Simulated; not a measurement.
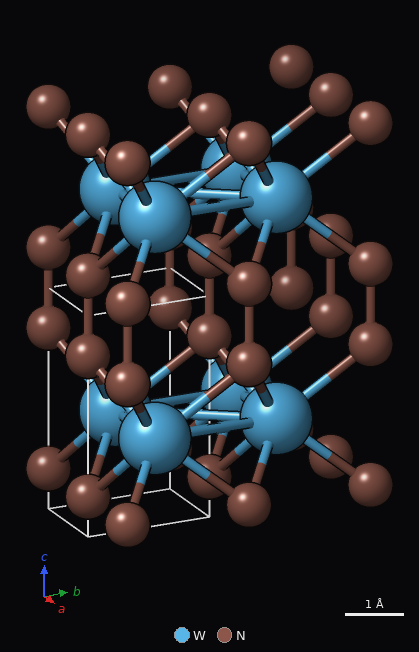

This is solid WN2 (built on the database structure type) at its r2SCAN-relaxed geometry. Style: ball-and-stick. Shown: the cell of the calculation, repeated 2 × 2 × 2 with one cell outlined, slightly off an axis.

Theory: DFT, HSE06, plane waves, PAW. Set-up: plane-wave cutoff 420 eV; k-point mesh 9 × 9 × 4; occupations fixed; no spin polarisation.

The variant: The cell is strained by +3.2 % along c and none across it (volume +3.2 %). The atoms were relaxed with r2SCAN under that strain, and this is a single point on that geometry.

Input file:
```yaml
crystal:
  lattice:
    - [2.9100206772, 0.0, 0.0]
    - [-1.4550103386, 2.520151832, 0.0]
    - [0.0, 0.0, 4.0173890903]
  atoms:
    - { symbol: W, position: [0.6666666667, 0.3333333333, 0.5] }
    - { symbol: "N", position: [0.0, 0.0, 0.8190187242] }
    - { symbol: "N", position: [0.0, 0.0, 0.1809812758] }
kpoints:
  mp_grid: { grid: [9, 9, 4] }
  band_path:
    path:
      - [0.0, 0.0, 0.0]
      - [0.5, 0.0, 0.0]
      - [0.3333333333, 0.3333333333, 0.0]
      - [0.0, 0.0, 0.5]
      - [0.5, 0.0, 0.5]
      - [0.3333333333, 0.3333333333, 0.5]
      - [0.3, 0.3, 0.5]
      - [0.270833, 0.270833, -0.5]
    npoints: 1
hamiltonian:
  xc: hse06
scf:
  occupations: { method: fixed }
  n_extra_bands: 4
output:
  forces: true
  stress: true
  eigenvalues: true
```

Command:
```bash
dft run input.yaml --threads 4 --pin off --max-ram 4608MiB --backend cpu --events-out ev --progress --plain --runs-dir out
```

What does the calculation give for the changed structure?

Answer. Among the bonded contacts that change: N–N 1.417 → 1.454 Å, N–W 2.087 → 2.113 Å. The space group stays P-6m2 (No. 187). It costs 45.2 meV per atom. The pressure goes from −5.8 to −19.6 GPa. The principal stresses (compression positive) are −39.0 GPa along c and −9.9 GPa across it. The largest forces, 0.091 eV/Å, act on N2 and N3; on N2 it points along +c. The band gap goes from 1.66 to 1.29 eV.

Drawn alike, the variant:

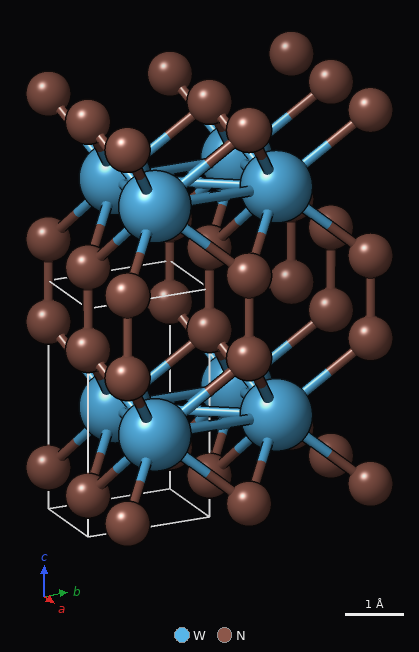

Cost: two timed runs behind this (HSE06 single point; inputs of 3 atoms) needed 40 s of wall time each, on 4 threads of Arm Neoverse V1. The hosts were shared, and the program was a development build.
